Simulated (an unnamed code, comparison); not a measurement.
System: MoTe₂ (monoclinic 1T'), space group P2_1/m (No. 11).

How it was computed, with the unnamed code: density functional and related methods for the ideal system with static nuclei, beside a published experiment.

method PBE+D3(BJ); wave cutoff 420 eV; k mesh 6x10x4.

The measurement: X-ray pair distribution function refinement; powder.

Predict the comparison of calculated and measured values of the lattice constant. The cases: a; b; c.

The mean deviation, computed less measured, is −0.18 Å and the mean absolute deviation 0.19 Å. The largest miss is that of c: 13.29 computed against 13.85 Å measured. The values, computed (measured): a 6.35 (6.33); b 3.46 (3.47); c 13.29 (13.85).

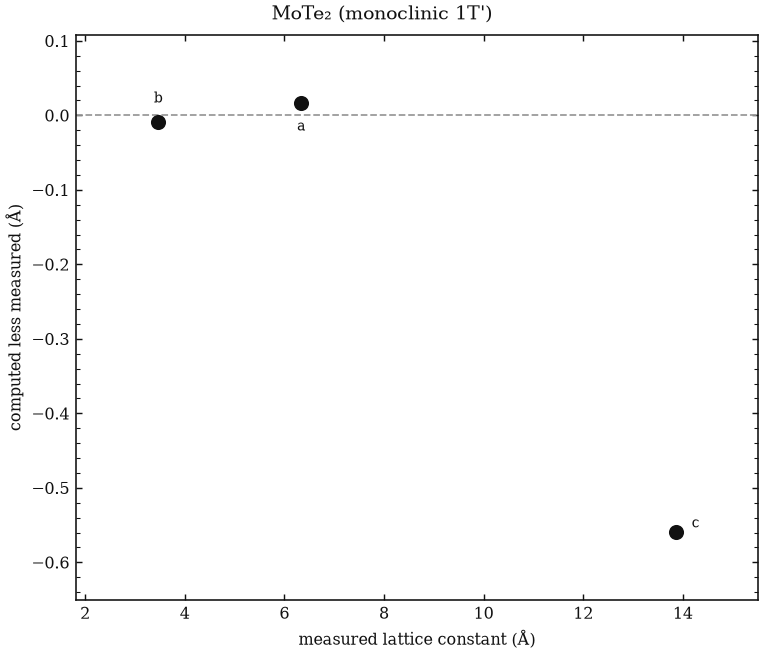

The deviations are plotted against the measured values.

Caveats: about the measurement of a: from a PDF fit at 300 K, no uncertainty given; same quantity, phase and P2_1/m setting; measured at 300 K, computed for static nuclei; about the measurement of b: from a PDF fit at 300 K, no uncertainty given; same quantity, phase and P2_1/m setting; measured at 300 K, computed for static nuclei; about the measurement of c: from a PDF fit at 300 K, no uncertainty given; same quantity, phase and two-layer repeat; measured at 300 K, computed for static nuclei.

Notes kept with the whole set of runs made for this paper; some concern runs or levels that aren't shown here:
- Cells, moduli and phonons were computed without spin-orbit coupling.
- The levels differ in their occupations: smearing of 0.1 eV for LDA, PBE, PBEsol, r2SCAN; smearing of 0.15 eV for PBE+D3(BJ).

Wall times with 12 atoms in the input, where recorded: r2SCAN single point, 12 s; LDA cell relaxation, 1.7 min; PBEsol cell relaxation, 2 min; PBE+D3(BJ) cell relaxation, 3.3 min; r2SCAN cell relaxation (2 runs), 1.8 to 9.5 min each; PBE cell relaxation, 6.7 min. They ran on 8 threads of various AMD EPYC, Arm Neoverse and Intel Xeon processors. Each time covers all that its run computed. The hosts were shared with other jobs. The unnamed code was a development build.
